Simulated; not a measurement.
System: a slab cut from LiAg (slab content Li₄Ag₄), space group Pm-3m (No. 221).

The given structure:
```yaml
crystal:
  lattice:
    - [3.17937, 0.00000, 0.00000]
    - [0.00000, 3.17937, 0.00000]
    - [0.00000, 0.00000, 3.17937]
  atoms:
    - { symbol: Li, position: [0.00000, 0.00000, 0.00000] }
    - { symbol: Ag, position: [0.50000, 0.50000, 0.50000] }
```

How it was computed, with an electronic-structure code: spacing and rumpling of the atomic planes of a slab cut from the relaxed bulk cell along the Miller plane (conventional indices), bottom to top, after all atoms relax, plane waves with PAW datasets, Γ-centred k mesh. Level: PBE, no spin polarisation.

- space group in which the indices count: 221
- Miller index h: 1
- Miller index k: 0
- Miller index l: 0
- top plane: Li
- bottom plane: Ag
- planes: 8
- surface cell: (1, 1)
- slab thickness as cut: 11.13 Å
- vacuum: 15 Å
- surface area: 10.11 Å²
- surface a: 3.179 Å
- surface b: 3.179 Å
- surface angle: 90 °
- slab atoms: 8
- wave cutoff: 420 eV
- k mesh: 11×11×1
- occupations: Gaussian
- smearing width: 0.1 eV
- boundary: dipole corrected

Describe the result: the spacing change of each pair of planes. The cases: 1–2; 2–3; 3–4; 4–5; 5–6; 6–7; 7–8.

The least value, −0.084 Å, is that of 1–2, and the largest, 0.030 Å, that of 2–3. In rising order: 1–2 (−0.084), 7–8 (−0.061), 3–4 (−0.025), 5–6 (−0.016), 6–7 (−0.006), 4–5 (−0.002), 2–3 (0.030), in Å. The spacing to next, in Å, is 1.506 for 1–2, 1.619 for 2–3, 1.565 for 3–4, 1.588 for 4–5, 1.573 for 5–6, 1.583 for 6–7 and 1.529 for 7–8. The content of the two planes is Ag and Li for 1–2, Li and Ag for 2–3, Ag and Li for 3–4, Li and Ag for 4–5, Ag and Li for 5–6, Li and Ag for 6–7 and Ag and Li for 7–8.

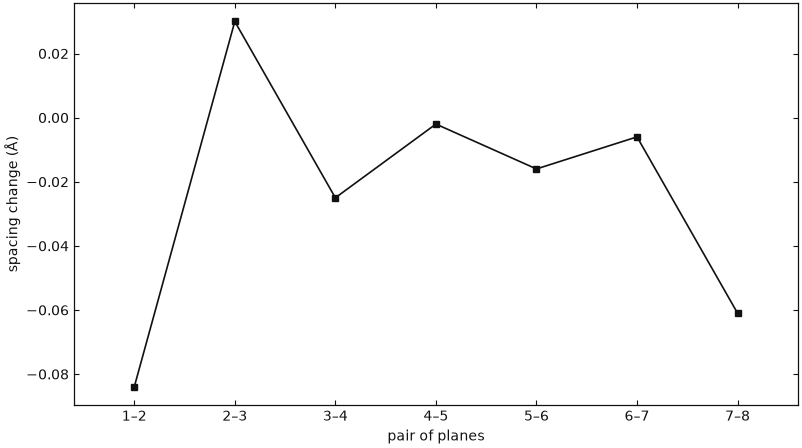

Wall times: PBE cell relaxation (2 atoms), 2.8 s on 2 threads of Intel Xeon 6975P-C (Granite Rapids); PBE single point (2 runs, 2 to 8 atoms), 2.1 to 30 s each on one thread (processor not recorded); PBE relaxation (8 atoms), 1.8 min on one thread (processor not recorded). Each time covers all that its run computed. Some hosts were shared, so the times are rough. The program was a development build.
